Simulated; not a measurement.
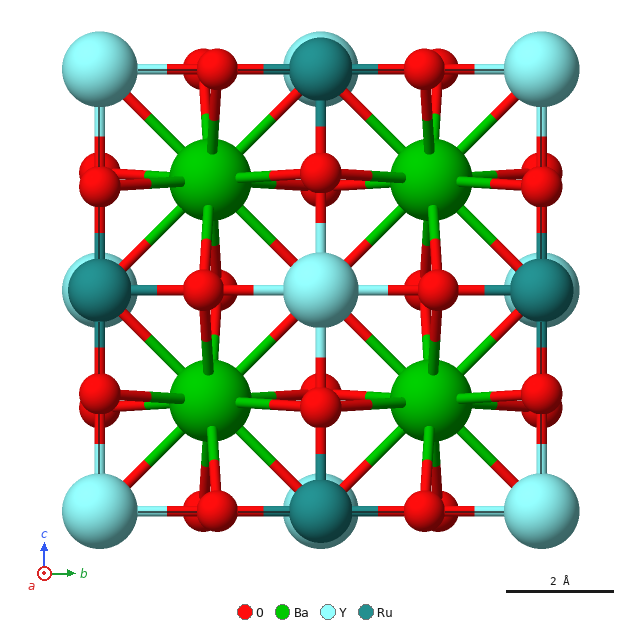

The crystal in a ball-and-stick representation, seen along the a axis. The edges of the conventional unit cell are marked.

Cell constants: a = 8.329 Å, b = 8.329 Å, c = 8.329 Å, α = 90.00°, β = 90.00°, γ = 90.00°.

The composition is Ba2YRuO6.

Q: Which Bravais lattice does it have?

A: Face-centred cubic.

Q: What does the coordination shell of O look like?

A: Each O has four Ba, one Y and one Ru in a distorted octahedral arrangement (about 2.9 Å to Ba, 2.2 Å to Y, 2.0 Å to Ru).

Q: What are the neighbours of Ba?

A: Each Ba has twelve O in a cuboctahedral arrangement at about 2.9 Å.

Note that this is a structure as deposited in the Crystallography Open Database, scaled to 99.7 % of the listed volume, and that it hasn't been relaxed. It was run through an electronic-structure code as a DFT input.

Cost: the run behind this (10 atoms in its input) took 1.9 min (wall time) on one thread (processor not recorded). The program was a development build.
